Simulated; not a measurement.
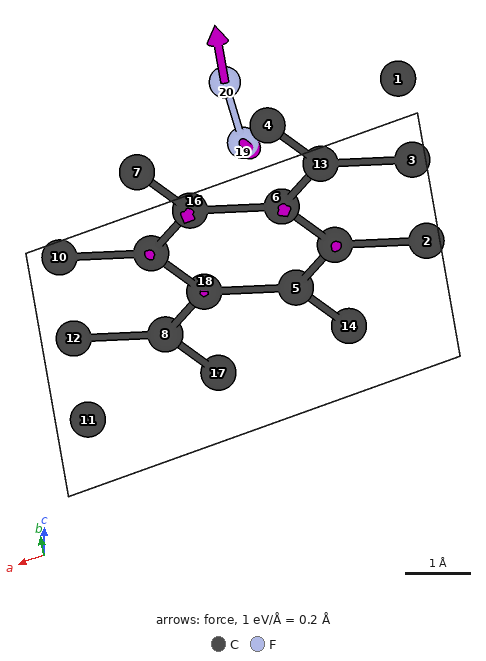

Starting geometry of a slab of composition C$_{9}$F (cut from the R-3m phase) with the computed forces as purple arrows. The picture is a ball-and-stick view of the cell of the calculation, outlined in the plane, without the vacuum (origin shifted), seen from a free direction.

Case: 1 F2 a cell, tilted, over a hollow C-C site. The slab is the (0 0 1) face of C with F2 on it. 1 atoms are held fixed.

Theory: DFT PBE+D3(BJ), scalar-relativistic, plane waves, PAW. Settings: plane-wave cutoff 420 eV; k-point mesh 3 × 3 × 1; occupations gaussian; smearing width 0.05 eV; no spin polarisation; dipole correction; atoms relaxed in a fixed cell; force threshold 0.04 eV/Å; at most 100 steps.

Is this structure relaxed? If not, where do the atoms go?

It isn't relaxed: the largest force vector, on an F atom, is 4.95 eV/Å. The final displacements follow the starting forces only in part (cosine between the two patterns 0.46). Over 8 geometry steps the energy falls by 1.523 eV per cell of the calculation. The largest force component goes from 3.8 to 0.017 eV/Å. The largest move is that of an F atom, 0.93 Å at 23° to the normal (+c side). Largest moves by element: F 0.93 Å, C 0.02 Å. The cell doesn't change. Among the contacts that change: F–F 1.415 → 1.638 Å. The run may lie on a higher electronic state than the lowest, so the end point isn't shown to be the ground-state structure. The run took 4.8 min on 2 threads of Arm Neoverse V1 (shared host), peak memory 1.1 GiB.

Limits of the set-up: the periodic images lie only 7.4 Å apart, so the values are limited by the cell's size.
